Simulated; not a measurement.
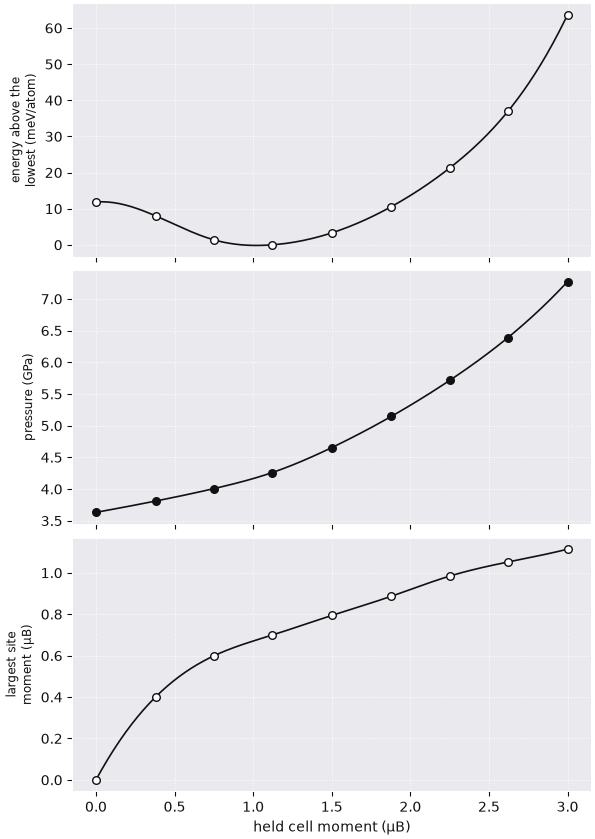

Energy above the lowest, pressure and largest site moment against held cell moment for NiPt₃, space group Pm-3m (No. 221).

The energy above the lowest is 11.9 meV/atom at held cell moment 0.00 μB and 63.7 meV/atom at 3.00 μB; the lowest computed point is at held cell moment 1.12 μB (0.0 meV/atom), in a single well. The pressure rises from 3.632 GPa at held cell moment 0.00 μB to 7.272 GPa at 3.00 μB. The largest site moment rises from 0.000 μB at held cell moment 0.00 μB to 1.114 μB at 3.00 μB.

How it was computed, with an electronic-structure code: fixed-spin-moment curve at fixed atoms: the total collinear moment of the cell is held, energies count from the lowest point of the curve, pressure is positive in compression; plane-wave DFT of a periodic cell. Level: PBE, collinear spin.

```json
{"setting": "cell charge", "value": "0 e"}
{"setting": "exact exchange fraction", "value": "0"}
{"setting": "potentials", "value": "PAW default"}
{"setting": "wave cutoff", "value": "420 eV"}
{"setting": "k mesh", "value": "12x12x12"}
{"setting": "occupation rule", "value": "Gaussian"}
{"setting": "occupation width", "value": "0.1 eV"}
```

Cell as given: a = 3.855 Å, b = 3.855 Å, c = 3.855 Å, α = 90.00°, β = 90.00°, γ = 90.00°; 4 atoms.

Note: one run started without moments.

One of the inputs:
```
crystal:
  lattice:
    - [3.8550366, 0.0, 0.0]
    - [0.0, 3.8550366, 0.0]
    - [0.0, 0.0, 3.8550366]
  atoms:
    - { symbol: Ni, position: [0.0, 0.0, 0.0] }
    - { symbol: Pt, position: [0.0, 0.5, 0.5] }
    - { symbol: Pt, position: [0.5, 0.0, 0.5] }
    - { symbol: Pt, position: [0.5, 0.5, 0.0] }
basis:
  ecutwfc: 420
kpoints:
  mp_grid: { grid: [12, 12, 12] }
hamiltonian:
  xc: pbe
scf:
  occupations: { method: gaussian, width: 0.1 }
  lower_state_search: "off"
output:
  forces: true
  stress: true
  eigenvalues: true
magnetization:
  spin_polarized: true
  initial_magnetization: 1.5
  spin_locking: { lock_magnetization: hard }
```

Run as:
```bash
dft run input.yaml --threads 1 --pin off --max-ram 2560MiB --backend cpu --events-out ev --progress --plain --runs-dir out
```

Timing: 9 timed runs behind this (PBE single point; inputs of 4 atoms) took 16 to 29 s of wall time each (median 26 s), on one thread of Arm Neoverse V2. The hosts were shared with other jobs. The program was a development build.
